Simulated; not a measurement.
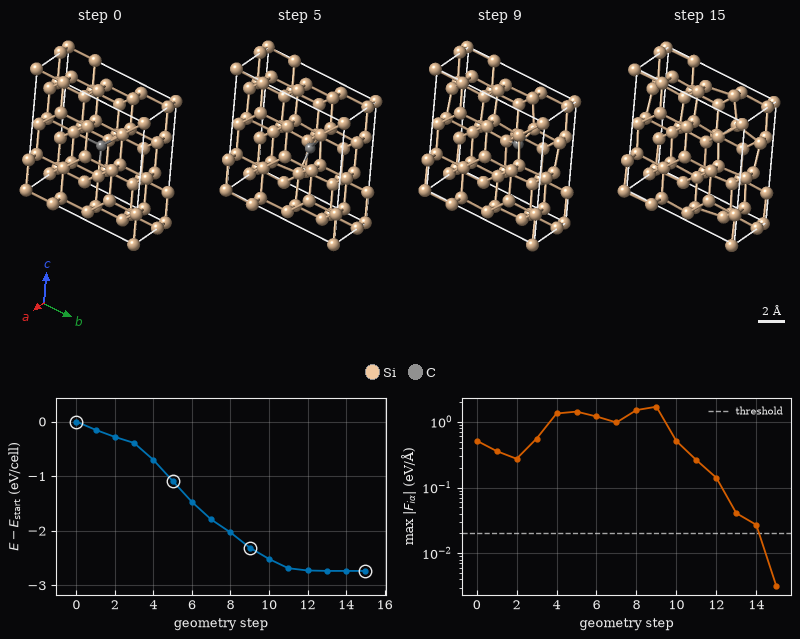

Frames of a relaxation of a defect cell of composition Si$_{32}$C, marked on the history of the run. The picture is a ball-and-stick view of the cell of the calculation (origin shifted), seen slightly off an axis.

Case: C interstitial, charge +0, atoms relaxed.

Level of theory: DFT PBE, scalar-relativistic, plane waves, PAW. Settings: plane-wave cutoff 420 eV; k-point mesh 2 × 2 × 2; occupations gaussian; smearing width 0.02 eV; mesh shifted by (0.5, 0.5, 0.5); no spin polarisation; atoms relaxed in a fixed cell; force threshold 0.02 eV/Å; at most 60 steps.

Question: What happens along the run?

Answer: The energy falls by 2.735 eV per cell of the calculation in 15 geometry steps. The largest force component goes from 0.52 to 0.0032 eV/Å. The C atom moves most: 1.56 Å along [0 1 1]. Largest moves by element: C 1.56 Å, Si 0.61 Å. The lattice vectors keep their values. Among the contacts that change: C–Si 2.407 → 3.697 Å, C–Si 2.373 → 3.640 Å, C–Si 2.699 → 1.754 Å, C–Si 2.352 → 1.824 Å. New near contacts form, among them: C–Si (2.70 → 1.75 Å). Bond angles that change, for instance: Si–Si–C 179.2° → 123.4°, Si–C–Si 110.9° → 145.6°, Si–Si–C 71.3° → 105.6°. From step 0 to 5: the C atom moves most (0.71 Å), energy −1.086 eV per cell of the calculation. From step 5 to 9: the C atom moves most (0.74 Å), energy −1.223 eV per cell of the calculation. From step 9 to 15: the C atom moves most (0.58 Å), energy −0.427 eV per cell of the calculation.

Timing: the PBE relaxation behind this (33 atoms in its input) took 3.2 min (wall time) on 4 threads of Arm Neoverse V1, with a peak memory of 1.5 GiB. Launch command: `dft run input.yaml --threads 4 --pin off --max-ram 10240MiB --backend cpu --events-out ev --progress --plain --runs-dir out`. The host was shared with other jobs. The program was a development build.
